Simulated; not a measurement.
## SrTiO$_{3}$: geometry relaxation

System: SrTiO$_{3}$ (I4/mcm, 10 atoms in the cell).
Method: DFT PBEsol, scalar-relativistic, plane waves, PAW, no spin polarisation.

The structure derives from an entry of the Crystallography Open Database. Figures and captions count atoms from 1; the log counts them from 0 in places.

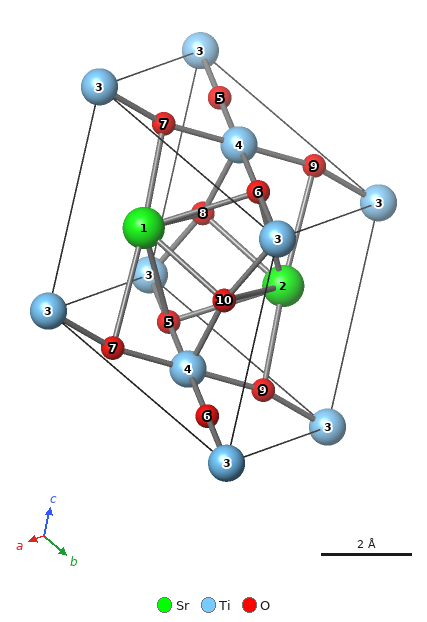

Figure 1. The structure as given in the input (ball-and-stick view of the cell of the calculation, seen slightly off an axis; atoms are numbered from 1 in the order of the input).

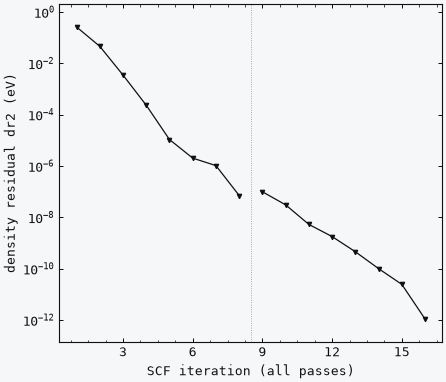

Figure 2. Convergence of the self-consistent field: density residual dr2 against the SCF iteration. The dotted lines part the SCF passes of the relaxation: geometry steps, rejected trials and re-solves on a re-selected basis. The passes take 8 and 8 iterations.

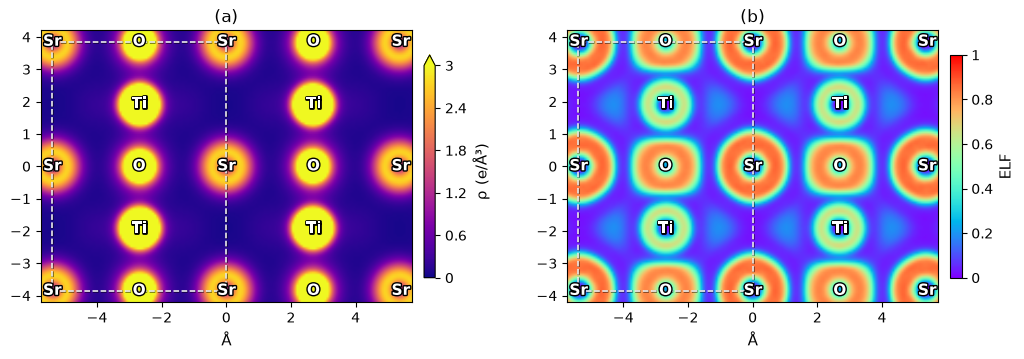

Figure 3. (a) valence pseudo-density; (b) electron localisation function on the (100) plane of the conventional cell. Atoms in the plane: Sr, Ti and O. Ti–O (1.93 Å): ρ at the midpoint is about 0.76 e/Å³; the ELF is about 0.20 at the midpoint. Sr–O (2.69 Å): ρ is about 0.17 e/Å³ halfway; the ELF is about 0.05 at the midpoint, which marks a contact without a shared pair. Away from the nuclei the density in this plane falls to 0.05 e/Å³ at its lowest. The strong features right at Sr and Ti lie inside the PAW spheres (semicore, d or f shells) and say nothing about bonding. The plotted fields are those of the smooth pseudo-waves, so they aren't physical inside the PAW spheres.

The input and output of the run follow.

## Input
```yaml
crystal:
  lattice:
    - [-2.6947825065, 2.6947825065, 3.8517699497]
    - [2.6947825065, -2.6947825065, 3.8517699497]
    - [2.6947825065, 2.6947825065, -3.8517699497]
  atoms:
    - { symbol: Sr, position: [0.75, 0.25, 0.5] }
    - { symbol: Sr, position: [0.25, 0.75, 0.5] }
    - { symbol: Ti, position: [0.0, 0.0, 0.0] }
    - { symbol: Ti, position: [0.5, 0.5, 0.0] }
    - { symbol: O, position: [0.25, 0.25, 0.0] }
    - { symbol: O, position: [0.75, 0.75, 0.0] }
    - { symbol: O, position: [0.7193248839, 0.2193248839, 0.9386497677] }
    - { symbol: O, position: [0.2193248839, 0.2806751161, 0.5] }
    - { symbol: O, position: [0.2806751161, 0.7806751161, 0.0613502323] }
    - { symbol: O, position: [0.7806751161, 0.7193248839, 0.5] }
basis:
  ecutwfc: 420
kpoints:
  mp_grid: { grid: [8, 8, 8] }
hamiltonian:
  xc: pbesol
scf:
  occupations: { method: fixed }
output:
  forces: true
  stress: true
  eigenvalues: true
  write_density: true
  write_potential: true
  elf: true
  volumetric_format: npy
relax:
  adjacent_minimum: "off"
  f_tol: 0.002
  max_steps: 60
  cell: { stress_tol: 0.02, p_target: 10.0 }
```

Command:
```bash
dft run input.yaml --threads 4 --pin off --max-ram 10240MiB --backend cpu --events-out ev --progress --plain --runs-dir out
```

## The program's output
```
Engine: dft, x86_64-unknown-linux-gnu
Pseudopotentials: kind: paw
Pseudopotential: Sr, paw, valence charge 10, recommended cutoff 420 eV (normal), Sr.paw
Pseudopotential: Ti, paw, valence charge 12, recommended cutoff 420 eV (normal), Ti.paw
Pseudopotential: O, paw, valence charge 6, recommended cutoff 420 eV (normal), O.paw
Functional definition: PBEsol
  exchange = pbesol_x
  correlation = pbesol_c
Crystal: 10 atoms, lattice volume = 111.884 Å³
Basis set: ecut = 420 eV, 2149 PW (Γ), exchange–correlation on 80×80×80 points (8 copies of the dense FFT grid, shifted against one another)
Bands: 50, of which v1, the nominal top of the filled ones, is band 40 counted from 1 (39 counted from 0)
Symmetry: 16 space group operations
Space group: I4/mcm (ITA 140), of the structure as read, at distance tolerance 4.8e-5 Å
k-points: 59 of 512
Non-local potential: Sr, projectors of the file, l = 0: 3, l = 1: 2, l = 2: 2
Non-local potential: Ti, projectors of the file, l = 0: 3, l = 1: 2, l = 2: 3, l = 3: 1
Non-local potential: O, projectors of the file, l = 0: 2, l = 1: 2, l = 2: 1
PAW form: soft (Blöchl's): semilocal exchange-correlation on the pseudo side does not see the compensation charge
PAW frozen core: Sr, regenerated for the run's functional, and the local potential with it (the file was generated under x = pbe(κ = 0.804, μ = 0.2195149727645171), c = pbe(β = 0.06672455060314922))
PAW frozen core: Ti, regenerated for the run's functional, and the local potential with it (the file was generated under x = pbe(κ = 0.804, μ = 0.2195149727645171), c = pbe(β = 0.06672455060314922))
PAW frozen core: O, regenerated for the run's functional, and the local potential with it (the file was generated under x = pbe(κ = 0.804, μ = 0.2195149727645171), c = pbe(β = 0.06672455060314922))
PAW one-centre angular grid: Sr, 110 points (default); XC on 64 Gauss nodes
PAW one-centre angular grid: Ti, 590 points (default); XC on 64 Gauss nodes
PAW one-centre angular grid: O, 110 points (default); XC on 64 Gauss nodes
Initial density: superposition of atomic densities (neutral atoms: chi_scale 0, normalization atom), corrected by the library's trained network
Initial wavefunctions: pseudopotential atomic-orbital guess
Functional: x = pbesol(κ = 0.804, μ = 0.12345679012345678), c = pbesol(β = 0.046)
SCF iter   1: F=—  HF=-15314.391421 eV  |F-HF|=—  |Δ(HF+E_count)|=         —  Δρ=1.69e-2  dr2=2.63e-1  ethr=1.77e-3  ⟨swp⟩=4.9  Hψ=11847  notcnv=0  defer=415
preconditioner: auto → Resta (q_TF=auto, 2.580 Å⁻¹)  ε∞=5.8  [insulator: Δε(μ)=1.940 eV  Ē_g=12.412 eV  n_scr=26 (ndim 8)  ℏωp=27.2 eV  f_vac=0.000  ε∞_Penn≈5.8]
SCF iter   2: F=—  HF=-15314.340609 eV  |F-HF|=—  |Δ(HF+E_count)|=   5.08e-2  Δρ=6.75e-3  dr2=4.62e-2  ethr=3.29e-4  ⟨swp⟩=2.5  Hψ=4696  notcnv=0  defer=432
SCF iter   3: F=—  HF=-15314.331584 eV  |F-HF|=—  |Δ(HF+E_count)|=   9.03e-3  Δρ=1.91e-3  dr2=3.51e-3  ethr=5.77e-5  ⟨swp⟩=2.8  Hψ=4058  notcnv=0  defer=450
SCF iter   4: F=—  HF=-15314.330969 eV  |F-HF|=—  |Δ(HF+E_count)|=   6.15e-4  Δρ=5.96e-4  dr2=2.34e-4  ethr=4.38e-6  ⟨swp⟩=2.3  Hψ=4779  notcnv=0  defer=467
SCF iter   5: F=—  HF=-15314.331019 eV  |F-HF|=—  |Δ(HF+E_count)|=   4.95e-5  Δρ=9.85e-5  dr2=1.08e-5  ethr=2.92e-7  ⟨swp⟩=2.0  Hψ=4661  notcnv=0  defer=340
SCF iter   6: F=—  HF=-15314.331009 eV  |F-HF|=—  |Δ(HF+E_count)|=   1.02e-5  Δρ=4.66e-5  dr2=2.04e-6  ethr=1.35e-8  ⟨swp⟩=2.0  Hψ=4545  notcnv=0  defer=208
SCF iter   7: F=—  HF=-15314.331009 eV  |F-HF|=—  |Δ(HF+E_count)|=   3.62e-7  Δρ=3.31e-5  dr2=1.04e-6  ethr=2.55e-9  ⟨swp⟩=2.0  Hψ=4524  notcnv=0  defer=208
SCF iter   8: F=-15314.331009 eV  HF=-15314.331009 eV  |F-HF|=3.76e-8  |Δ(HF+E_count)|=   1.00e-7  Δρ=8.38e-6  dr2=7.12e-8  ethr=1.25e-10  ⟨swp⟩=18.4  Hψ=27347  notcnv=0
SCF 1 converged in 8 iterations: F = -15314.331009 eV  dr2 = 7.12e-8
  greatest PAW one-centre occupation: 0.999 electrons in one spin orbital (limit 2), on the Ti atom at site 3 (counted from 0), in its partial waves of l = 0
relax step   1: F+E_penalty+E_count = -15314.33100887 eV  Δ(F+E_penalty+E_count) = +0.000e0 eV  max|allowed force component| = 4.037e-4 eV/Å  Δτ_max = 0.0000 Å  P = +9.994 GPa  Ω = 111.884 Å³  (8 SCF iters, dr2 threshold 1.00e-7 eV, accepted)
Initial density: handed on by an earlier stage of this run
Initial wavefunctions: pseudopotential atomic-orbital guess (no wavefunctions were taken with the density)
iter 1 solved again at ethr=3.30e-7 eV; its pass at ethr=3.10e-3 eV (dr2=2.64e-4 eV) is discarded
SCF iter   1: F=—  HF=-15314.331017 eV  |F-HF|=—  |Δ(HF+E_count)|=         —  Δρ=9.06e-6  dr2=9.96e-8  ethr=3.30e-7  ⟨swp⟩=4.0  Hψ=18792  notcnv=0  defer=463
eigensolver tolerance schedule: the retry pair's looser diagonalisation over-reported the residual by 2652.55 of it (diagonalisation noise at 0.39 of the residual, at the tolerance the schedule requests for it); recorded, not acted on — ethr = c·dr2/N_el stays at c = 1.0e-1
preconditioner: auto → Resta (q_TF=auto, 2.580 Å⁻¹)  ε∞=5.7  [insulator: Δε(μ)=2.119 eV  Ē_g=12.486 eV  n_scr=26 (ndim 8)  ℏωp=27.2 eV  f_vac=0.000  ε∞_Penn≈5.7]
SCF iter   2: F=—  HF=-15314.331009 eV  |F-HF|=—  |Δ(HF+E_count)|=   8.45e-6  Δρ=5.86e-6  dr2=3.08e-8  ethr=1.25e-10  ⟨swp⟩=3.6  Hψ=6830  notcnv=0  defer=427
SCF iter   3: F=—  HF=-15314.331009 eV  |F-HF|=—  |Δ(HF+E_count)|=   1.79e-9  Δρ=2.35e-6  dr2=5.32e-9  ethr=3.85e-11  ⟨swp⟩=2.0  Hψ=4184  notcnv=0  defer=427
SCF iter   4: F=—  HF=-15314.331009 eV  |F-HF|=—  |Δ(HF+E_count)|=   2.96e-9  Δρ=1.13e-6  dr2=1.79e-9  ethr=6.65e-12  ⟨swp⟩=2.6  Hψ=5043  notcnv=0  defer=427
SCF iter   5: F=—  HF=-15314.331009 eV  |F-HF|=—  |Δ(HF+E_count)|=   1.08e-9  Δρ=6.10e-7  dr2=4.59e-10  ethr=2.24e-12  ⟨swp⟩=2.0  Hψ=3705  notcnv=0  defer=427
SCF iter   6: F=—  HF=-15314.331009 eV  |F-HF|=—  |Δ(HF+E_count)|=  3.82e-11  Δρ=3.28e-7  dr2=1.01e-10  ethr=1.00e-12  ⟨swp⟩=2.0  Hψ=4098  notcnv=0  defer=427
SCF iter   7: F=—  HF=-15314.331009 eV  |F-HF|=—  |Δ(HF+E_count)|=  1.27e-11  Δρ=1.42e-7  dr2=2.46e-11  ethr=1.00e-12  ⟨swp⟩=1.7  Hψ=3012  notcnv=0  defer=427
SCF iter   8: F=-15314.331009 eV  HF=-15314.331009 eV  |F-HF|=1.82e-12  |Δ(HF+E_count)|=  9.09e-12  Δρ=2.97e-8  dr2=1.10e-12  ethr=1.00e-12  ⟨swp⟩=16.2  Hψ=19646  notcnv=0
SCF 2 converged in 8 iterations: F = -15314.331009 eV  dr2 = 1.10e-12
relax step   2: F+E_penalty+E_count = -15314.33100891 eV  Δ(F+E_penalty+E_count) = -3.902e-8 eV  max|allowed force component| = 4.019e-4 eV/Å  Δτ_max = 0.0000 Å  P = +9.994 GPa  Ω = 111.884 Å³  stress off target by 1.14e-2 GPa  SCF on the basis re-selected at this cell (its energy is not comparable with the rows above)  (8 SCF iters)
basis re-selected at this cell: Δ(F+E_penalty+E_count) = -3.902e-8 eV, ΔP = +0.000 GPa vs the last step (what re-selecting the basis moved, of the pressure what is left beyond the Pulay correction that the steps carried, after the strain that the cell walked since its last selection, with what the two solves' SCF thresholds leave and, on support functions, any second-order correction that the steps lacked; it is no measure of the basis error at this ecutwfc). This SCF's stress stands 1.14e-2 GPa from its target on what of the cell is left free (relax.cell.stress_tol is 2.00e-2 GPa) and its largest allowed force component is 4.02e-4 eV/Å (relax.f_tol is 2.00e-3 eV/Å): within both
SCF converged after 8 iterations
Free energy (F): -15314.331009 eV
Harris-Foulkes:  -15314.331009 eV  (|F-HF|=1.82e-12)
Internal energy: -15314.331009 eV  (E = F + TS)
E sigma→0 (E₀):  -15314.331009 eV
Fermi energy:    10.570898 eV
--- Per-component energies (eV) ---
  E_band       = -344.998815
  E_kinetic    = 2104.827872
  E_local      = -4573.919900  (includes V_loc(G=0)·N_el)
  E_nonlocal   = 704.248704
  E_hartree    = 1597.100025
  E_xc         = -985.543038
  E_vxc        = -1142.731529  (∫ρ·V_xc dr)
  E_paw        = -8243.973827  (= ΣΔE_a)
  E_vpaw       = -631.639102  (= ΣTr[D̂ρ^β])
  E_aug_tail   = 0.015046  (compensation charges beyond the density's cutoff)
  E_ewald      = -5917.845081
  E_core_change = 0.759191  (= ΣΔE_core)
  E_smearing   = -0.000000  (= −TS)
  E_closure    = 0.000000  (closes the sum)
  Σ components = -15314.331009   (vs F -15314.331009, Δ=0.00e0)
--- Forces (eV/Å), atoms counted from 1 ---
  atom   1  Sr    -0.00000000     0.00000000     0.00000000
  atom   2  Sr    -0.00000000    -0.00000000     0.00000000
  atom   3  Ti     0.00000000     0.00000000     0.00000000
  atom   4  Ti     0.00000000    -0.00000000    -0.00000000
  atom   5  O     -0.00000000     0.00000000     0.00000000
  atom   6  O      0.00000000     0.00000000     0.00000000
  atom   7  O     -0.00040188    -0.00040188     0.00000000
  atom   8  O      0.00040188    -0.00040188     0.00000000
  atom   9  O      0.00040188     0.00040188    -0.00000000
  atom  10  O     -0.00040188     0.00040188    -0.00000000
  max |Σ_I F_I| component: 1.13e-17 eV/Å
--- Stress (GPa, compression-positive) ---
        9.988636       0.000000      -0.000000
        0.000000       9.988636      -0.000000
       -0.000000       0.000000      10.004213
  P = ⅓ Tr σ = 9.9938 GPa (99.938 kbar)
--- Band table (eV; the first three rows and the last of 59) ---
  k-point 0: bands = ["-45.2158", "-45.2101", "-21.7210", "-21.7210", "-21.7174", "-21.6371", "-21.6328", "-21.6328", "-21.5138", "-21.4233", "-6.8309", "-6.0237", "-5.8143", "-5.3863", "-5.3863", "-5.3477", "-3.9646", "-3.9646", "-3.6592", "-3.5916", "-3.5055", "-3.5055", "5.9637", "6.3141", "6.3607", "6.8211", "6.8826", "6.8826", "7.8553", "7.8836", "7.8836", "9.3558", "9.4371", "9.4371", "10.3291", "10.3749", "10.3761", "10.3761", "10.5484", "10.5484", "12.6902", "12.6902", "12.7246", "15.0415", "15.4828", "15.4828", "15.4848", "15.8982", "16.1510", "16.6946"]
  k-point 1: bands = ["-45.2155", "-45.2104", "-21.7222", "-21.7182", "-21.7071", "-21.6692", "-21.6364", "-21.6322", "-21.4860", "-21.4273", "-6.8414", "-6.0148", "-5.8097", "-5.5146", "-5.4596", "-5.4580", "-3.8941", "-3.8130", "-3.5822", "-3.5393", "-3.5019", "-3.4011", "6.0299", "6.3412", "6.5989", "6.7178", "6.8979", "6.9526", "7.6464", "7.8309", "7.8664", "9.1378", "9.2252", "9.2334", "9.8660", "10.2621", "10.2656", "10.2841", "10.3655", "10.5702", "12.7058", "13.0505", "13.0991", "15.1055", "15.3380", "15.4497", "15.5897", "16.0323", "16.4353", "16.9754"]
  k-point 2: bands = ["-45.2148", "-45.2111", "-21.7353", "-21.7216", "-21.7202", "-21.6732", "-21.6349", "-21.6306", "-21.4436", "-21.4369", "-6.9276", "-5.9732", "-5.8100", "-5.7631", "-5.6689", "-5.5564", "-3.7173", "-3.5591", "-3.5058", "-3.4892", "-3.2825", "-3.1728", "6.0315", "6.3204", "6.3315", "6.9639", "7.1536", "7.2259", "7.4352", "7.7705", "7.8515", "8.7008", "8.7965", "8.7979", "9.0046", "9.8967", "9.9688", "10.1003", "10.1081", "10.5709", "12.7500", "13.7950", "13.8467", "14.9273", "15.0562", "15.3702", "15.6082", "16.7617", "17.1798", "17.6999"]
  k-point 58: bands = ["-45.2141", "-45.2118", "-21.7999", "-21.7263", "-21.7263", "-21.6287", "-21.6287", "-21.6285", "-21.4500", "-21.4036", "-7.1809", "-6.1619", "-5.8619", "-5.8619", "-5.7708", "-5.3792", "-3.5335", "-3.5335", "-3.4424", "-3.1477", "-3.1477", "-2.8015", "5.7173", "6.0667", "6.2056", "6.3060", "7.5647", "7.5647", "7.7316", "7.7316", "8.0980", "8.2436", "8.2436", "8.6033", "8.9826", "9.1340", "9.1340", "10.0535", "10.0535", "10.5174", "12.8912", "14.5904", "14.5904", "14.8961", "14.8961", "14.9088", "15.8333", "16.4612", "17.8300", "17.9909"]
--- Relaxed structure (1 steps of the walk, 1 accepted, 1 SCFs on fresh bases) ---
  F+E_penalty+E_count = -15314.33100891 eV   max|allowed force component| = 4.019e-4 eV/Å   (the final SCF, on the basis selected at the relaxed cell)
  cell:  # Å, volume = 111.8839 Å³
    - [-2.6947825065, 2.6947825065, 3.8517699497]
    - [2.6947825065, -2.6947825065, 3.8517699497]
    - [2.6947825065, 2.6947825065, -3.8517699497]
  atoms:
    - { symbol: Sr, position: [0.75, 0.25000000000000006, 0.5] }
    - { symbol: Sr, position: [0.25000000000000006, 0.75, 0.5] }
    - { symbol: Ti, position: [0.0, 0.0, 0.0] }
    - { symbol: Ti, position: [0.5, 0.5, 0.0] }
    - { symbol: O, position: [0.25, 0.25, 0.0] }
    - { symbol: O, position: [0.7500000000000001, 0.7500000000000001, 0.0] }
    - { symbol: O, position: [0.719324883875, 0.21932488387500007, 0.9386497677500001] }
    - { symbol: O, position: [0.21932488387500002, 0.28067511612499996, 0.5] }
    - { symbol: O, position: [0.28067511612499996, 0.7806751161250001, 0.061350232250000025] }
    - { symbol: O, position: [0.7806751161250001, 0.7193248838749999, 0.5] }
```

## Trajectory as extended XYZ (Å, eV, eV/Å), 2 frames, from step=1 to step=2
```
10
Lattice="-2.6948 2.6948 3.8518 2.6948 -2.6948 3.8518 2.6948 2.6948 -3.8518" Properties=species:S:1:pos:R:3:forces:R:3 step=1 energy=-15314.33101 pressure_GPa=9.99
Sr    0.0000    2.6948    1.9259    0.0000   0.0000   0.0000
Sr    2.6948    0.0000    1.9259    0.0000   0.0000   0.0000
Ti    0.0000    0.0000    0.0000    0.0000   0.0000   0.0000
Ti    0.0000    0.0000    3.8518    0.0000   0.0000   0.0000
O     0.0000    0.0000    1.9259    0.0000   0.0000   0.0000
O     0.0000    0.0000    5.7777    0.0000   0.0000   0.0000
O     1.1821    3.8768    0.0000   -0.0004  -0.0004   0.0000
O     1.5127    1.1821    0.0000    0.0004  -0.0004   0.0000
O     1.5127   -1.1821    3.8518    0.0004   0.0004   0.0000
O     1.1821    1.5127    3.8518   -0.0004   0.0004   0.0000
10
Lattice="-2.6948 2.6948 3.8518 2.6948 -2.6948 3.8518 2.6948 2.6948 -3.8518" Properties=species:S:1:pos:R:3:forces:R:3 step=2 energy=-15314.33101 pressure_GPa=9.99
Sr    0.0000    2.6948    1.9259    0.0000   0.0000   0.0000
Sr    2.6948    0.0000    1.9259    0.0000   0.0000   0.0000
Ti    0.0000    0.0000    0.0000    0.0000   0.0000   0.0000
Ti    0.0000    0.0000    3.8518    0.0000   0.0000   0.0000
O     0.0000    0.0000    1.9259    0.0000   0.0000   0.0000
O     0.0000    0.0000    5.7777    0.0000   0.0000   0.0000
O     1.1821    3.8768    0.0000   -0.0004  -0.0004   0.0000
O     1.5127    1.1821    0.0000    0.0004  -0.0004   0.0000
O     1.5127   -1.1821    3.8518    0.0004   0.0004   0.0000
O     1.1821    1.5127    3.8518   -0.0004   0.0004   0.0000
```

## Results in brief

```tsv
quantity	value
outcome	converged
space group (tolerance 0.01 Å)	I4/mcm (140)
electrons treated	80
free energy	−15314.3310 eV
Fermi energy	10.571 eV
gap on the k-point mesh	2.12 eV
pressure	9.99 GPa
final volume	111.88 Å³
largest force (length of the vector) at the end	0.001 eV/Å
final cell	a = 5.418 Å, b = 5.418 Å, c = 5.418 Å, α = 120.35°, β = 120.35°, γ = 89.39°
hardware	4 threads of Intel Xeon @ 2.50GHz (Skylake/Cascade Lake), 189 GiB of memory available, shared host
wall time	42 s (CPU time 2.6 min)
peak memory	0.66 GiB
```

## Notes

The cell was relaxed to the target pressure of the input; what is minimised is then the enthalpy E + pV.
